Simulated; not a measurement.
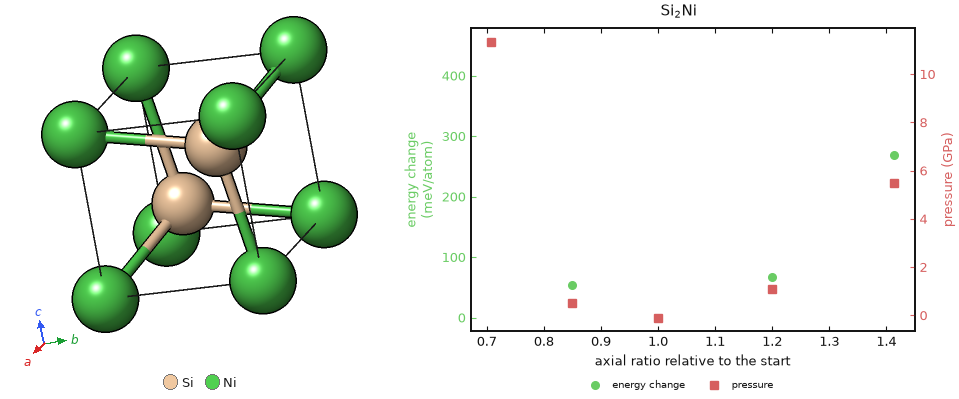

Calculation: deformation of a crystal at fixed volume, lengths along the axis scaled against those across it, fractional coordinates fixed, by plane-wave density functional theory with PAW datasets, free energies less that of the undisturbed cell, pressure positive in compression; scalar-relativistic. Level: PBEsol, no spin polarisation.

| setting | value |
| --- | --- |
| wave cutoff | 420 eV |
| k mesh | 18×18×18 |
| occupations | Gaussian |
| smearing width | 0.15 eV |
| k shift | (0, 0, 0) (mesh steps) |
| start | relaxed |
| path | tetragonal |
| axis direction | (0, 0, 1) (Cartesian unit vector) |

Starting cell:
```
CELL_PARAMETERS angstrom
0.00000 2.69570 2.69570
2.69570 0.00000 2.69570
2.69570 2.69570 0.00000
ATOMIC_POSITIONS crystal
Si 0.25000 0.25000 0.25000
Si 0.75000 0.75000 0.75000
Ni 0.00000 0.00000 0.00000
```

Energy change and pressure against relative axial ratio for Si₂Ni, space group Fm-3m (No. 225). The cell is drawn beside the plot.

The energy change is 456 meV/atom at relative axial ratio 0.707 and 268 meV/atom at 1.414; the lowest computed point is at relative axial ratio 1.000 (0 meV/atom). The pressure goes from 11.3 GPa at relative axial ratio 0.707 to 5.5 GPa at 1.414, not monotonically, with a low of −0.1 GPa at 1.000.

Caveats: no spin polarisation, a magnetic state may lie lower.

Run times: 5 of the runs behind this (PBEsol single point; inputs of 3 atoms) took 6.5 to 23 s of wall time each (median 17 s), on one thread of Intel Xeon Platinum 8259CL (Skylake/Cascade Lake). Launch command: `dft run input.yaml --threads 1 --pin off --max-ram 2560MiB --backend cpu --events-out ev --progress --plain --runs-dir out`. The hosts were shared with other jobs. The program was a development build.
